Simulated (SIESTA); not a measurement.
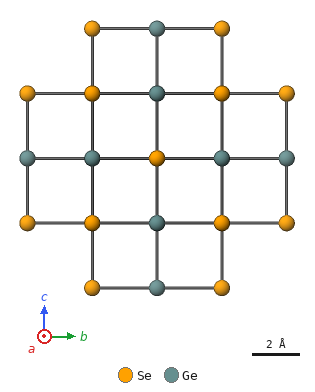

This is the input geometry for a relaxation of solid GeSe (set up in Fm-3m). A ball-and-stick model of the conventional cell (4 times the calculation's cell), seen along the a axis. Lengths and directions refer to the drawn axes.

The run lets cell and atoms move.

All numbers below come from SIESTA 5.4.2, Kohn-Sham DFT of a periodic cell, PBE, PseudoDojo 0.4 standard NC, numerical atomic orbitals.

Input file:
```
SystemName                      GeSe
SystemLabel                     GeSe
NumberOfSpecies                 2
NumberOfAtoms                   2
%block ChemicalSpeciesLabel
  1  34 Se
  2  32 Ge
%endblock ChemicalSpeciesLabel

LatticeConstant                 1.0 Ang
%block LatticeVectors
     0.0000000000     2.8084536552     2.8084536552
     2.8084536552     0.0000000000     2.8084536552
     2.8084536552     2.8084536552     0.0000000000
%endblock LatticeVectors
AtomicCoordinatesFormat         Fractional
%block AtomicCoordinatesAndAtomicSpecies
     0.5000000000     0.5000000000     0.5000000000  1  Se
     0.0000000000     0.0000000000     0.0000000000  2  Ge
%endblock AtomicCoordinatesAndAtomicSpecies

%block kgrid.MonkhorstPack
    6   0   0  0.0
    0   6   0  0.0
    0   0   6  0.0
%endblock kgrid.MonkhorstPack
XC.Functional                   GGA
XC.Authors                      PBE
PAO.BasisSize                   DZP
PAO.EnergyShift                 0.02 Ry
Mesh.Cutoff                     1200 Ry
OccupationFunction              FD
ElectronicTemperature           0.05 eV
MaxSCFIterations                120
SCF.MustConverge                false
SCF.Mixer.Method                Pulay
SCF.Mixer.Weight                0.25
SCF.Mixer.History               8
SCF.DM.Tolerance                5.0e-05
SCF.H.Tolerance                 1.0e-03 eV
WriteForces                     true
Charge.Mulliken                 end
MD.TypeOfRun                    Broyden
MD.Steps                        40
MD.MaxForceTol                  0.01 eV/Ang
MD.MaxDispl                     0.1 Ang
WriteCoorStep                   true
AtomCoorFormatOut               Fractional
MD.VariableCell                 true
MD.MaxStressTol                 0.05 GPa
```

Command:
```bash
siesta < GeSe.fdf > GeSe.out 2>&1
```

Q: Where does the relaxation end?

A: No atom moves by more than 0.005 Å relative to the cell. The volume changes by +2.0 %, with a = b = c 5.617 → 5.653 Å (+0.6 %). Among the contacts that change: Ge–Se 2.808 → 2.827 Å. The space group stays Fm-3m (No. 225). After 3 geometry steps the energy has fallen by 4.7 meV per cell of the calculation. All forces vanish by symmetry, so only the cell relaxes. The pressure goes from 1.65 to 0.05 GPa. The run took 75 s on 1 thread of Arm Neoverse V1, with other jobs on the host, peak memory 0.33 GiB.
